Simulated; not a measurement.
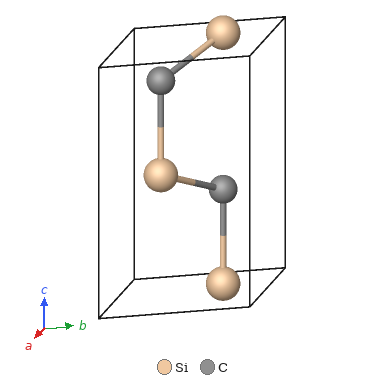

System: SiC, space group P6_3mc (No. 186). The picture shows the conventional cell.

Input of the run:
```
crystal:
  lattice:
    - [3.0919751426, 0.0, 0.0]
    - [-1.5459875713, 2.6777290214, 0.0]
    - [0.0, 0.0, 5.0742780818]
  atoms:
    - { symbol: Si, position: [0.3333333333, 0.6666666667, 0.0045797642] }
    - { symbol: Si, position: [0.6666666667, 0.3333333333, 0.5045797642] }
    - { symbol: C, position: [0.3333333333, 0.6666666667, 0.3804202358] }
    - { symbol: C, position: [0.6666666667, 0.3333333333, 0.8804202358] }
basis:
  ecutwfc: 420
kpoints:
  mp_grid: { grid: [12, 12, 6] }
hamiltonian:
  xc: pbe
scf:
  occupations: { method: fixed }
output:
  eigenvalues: true
phonons:
  method: dfpt
  dielectric: true
  rigid_motions: translations
  raman: true
  eigenvectors: true
```

Command:
```bash
dft run input.yaml --threads 1 --pin off --max-ram 3072MiB --backend cpu --events-out ev --progress --plain --runs-dir out
```

Calculation: harmonic phonon frequencies at the zone centre with atoms at rest in the given cell, without the long-range term of polar modes, the three translations left out, imaginary frequencies are negative; plane waves with PAW datasets, Γ-centred k mesh. Level: PBE, no spin polarisation.

```tsv
setting	value
wave cutoff	420 eV
k mesh	12×12×6
occupations	fixed
pressure	0 GPa
phonon method	linear response
```

Describe the result: the zone-centre optical phonon frequencies (the three acoustic modes are left out).

No frequency is imaginary, so the structure is stable to these displacements (zone-boundary modes weren't tested here). The highest mode lies at 814.8 cm⁻¹ (without the field of polar modes). The optical modes lie at 256.7 (×2), 584.4, 742.6 (×2), 749.5, 778.2 (×2), 814.8 cm⁻¹.

| frequency (cm⁻¹) |
| --- |
| 256.7 |
| 256.7 |
| 584.4 |
| 742.6 |
| 742.6 |
| 749.5 |
| 778.2 |
| 778.2 |
| 814.8 |

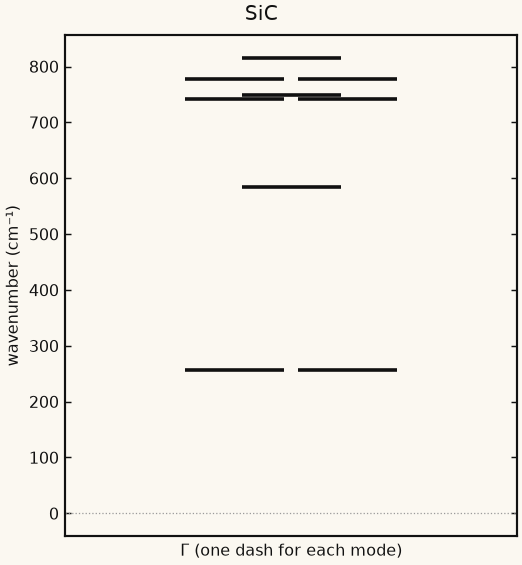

Timing: the PBE phonon run behind this took 10 min (wall time) on one thread of Intel Xeon Platinum 8259CL (Skylake/Cascade Lake), with a peak memory of 1.7 GiB. The host was shared, so the time is rough. The program was a development build.
